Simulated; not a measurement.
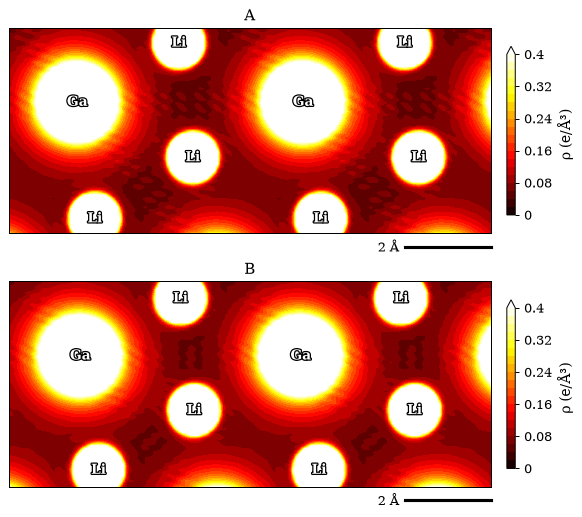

Li$_{2}$Ga. The valence electron density of two cells that differ in size, on the (001) plane of each (indices in the axes of the calculation cell), at one length scale and on one colour scale: A has 15.8 Å³ an atom and B 14.8.

Space group Cmcm.

All numbers below come from an electronic-structure code, DFT r2SCAN, scalar-relativistic, plane waves, PAW.

In a PAW calculation such maps are meaningful between the atoms, not at the nuclei.

Q: What changes from the larger cell to the smaller?

A: From the larger cell to the smaller, Li–Ga goes from 2.75 to 2.70 Å, and the density at its midpoint from 0.15 to 0.16 e/Å³; Li–Li goes from 2.70 to 2.64 Å; the pressure goes from −1.2 to 1.1 GPa.

Of two timed runs behind this (inputs of 6 atoms), the shorter took 3.1 min of wall time and the longer 3.4 min, on one thread of Arm Neoverse V1. The hosts were shared with other jobs. The program was a development build.
